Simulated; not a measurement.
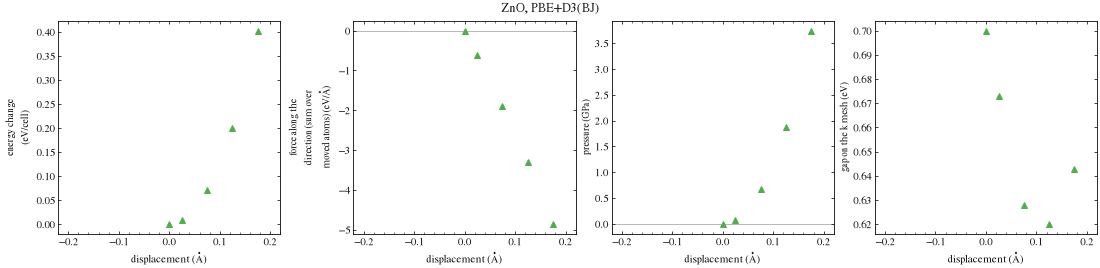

Plotted: energy change, force along the direction (sum over moved atoms), pressure and gap on the k mesh against displacement for ZnO, space group P6_3/mmc (No. 194).

Starting cell:
```xyz
4
Lattice="3.2663 0.0000 0.0000 -1.6331 2.8287 0.0000 0.0000 0.0000 6.1688" Properties=species:S:1:pos:R:3 pbc="T T T"
Zn    0.0000    0.0000    4.6266
Zn    0.0000    0.0000    1.5422
O     0.0000    1.8858    1.5422
O     1.6331    0.9429    4.6266
```

Computed with an electronic-structure code: all atoms of one element of a crystal moved along a line, all else fixed, by plane-wave density functional theory with PAW datasets, free energies less that of the undisturbed cell, pressure positive in compression; scalar-relativistic. Level: PBE with D3(BJ), no spin polarisation.

- wave cutoff: 420 eV
- k mesh: 12×12×6
- occupations: Gaussian
- smearing width: 0.05 eV
- k shift: (0, 0, 0) (mesh steps)
- start: relaxed
- moved element: Zn
- direction: (0.7071, 0.7071, 0) (Cartesian unit vector)

The points at displacement −0.15, −0.05, 0.1 and 0.2 follow from computed ones by symmetry.

The points at displacement −0.200 Å, −0.150 Å, −0.100 Å, −0.050 Å, 0.050 Å, 0.100 Å, 0.150 Å and 0.200 Å are left out of the plot. What values does the calculation give there?

```
displacement (Å)  energy change (eV/cell)  force along the direction (sum over moved atoms) (eV/Å)  pressure (GPa)  gap on the k mesh (eV)
          -0.200                   0.5350                                                      5.7           4.925                   0.663
          -0.150                   0.2912                                                      4.0           2.729                   0.628
          -0.100                   0.1264                                                      2.6           1.196                   0.620
          -0.050                   0.0311                                                      1.3           0.291                   0.646
           0.050                   0.0311                                                     -1.3           0.291                   0.646
           0.100                   0.1264                                                     -2.6           1.196                   0.620
           0.150                   0.2912                                                     -4.0           2.729                   0.628
           0.200                   0.5350                                                     -5.7           4.925                   0.663
```

Run times: 9 of the runs behind this (PBE+D3(BJ) single point; inputs of 4 atoms) took 2.1 to 14 s of wall time each (median 12 s), on one thread of AMD EPYC 9R45 (Zen 5). Launch command: `dft run input.yaml --threads 1 --pin off --max-ram 2560MiB --backend cpu --events-out ev --progress --plain --runs-dir out`. The hosts were shared with other jobs. The program was a development build.
